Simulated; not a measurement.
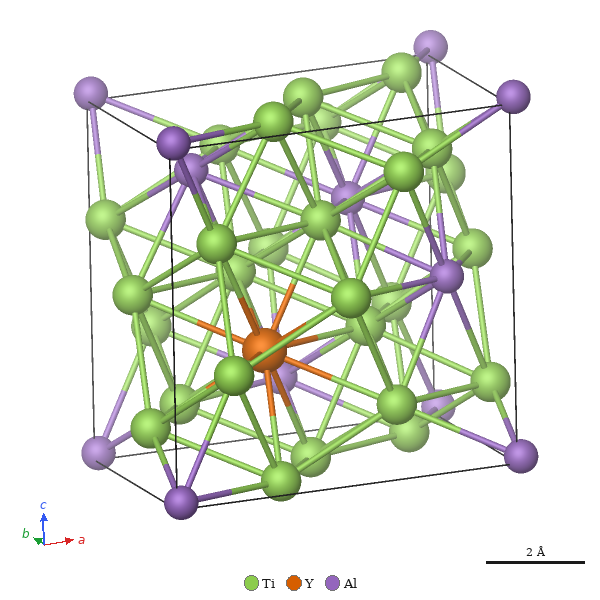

Drawn in the ball-and-stick manner and seen slightly off an axis. Thin lines show the supercell, with boundary atoms drawn in all their periodic places. The host is Ti3Al, in a cell of 24 sites, and the cell is neutral.

Describe the defect.

Answer. Yttrium on an aluminium site (a substitutional impurity). It is bonded to twelve Ti in an anticuboctahedral arrangement at about 2.9 Å.

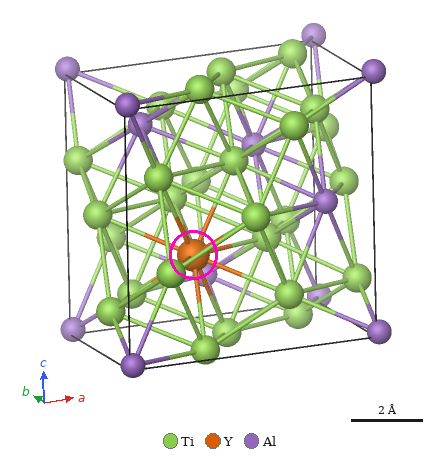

The same cell with a ring at the defect's site.

The atoms were relaxed in the host's cell with the program, DFT PBE, scalar-relativistic, plane waves, PAW.

Timing: the PBE relaxation behind this (24 atoms in its input) needed 3 min on 4 threads of Arm Neoverse V1, with a peak memory of 1.6 GiB. The machine was shared, and the program was a development build.
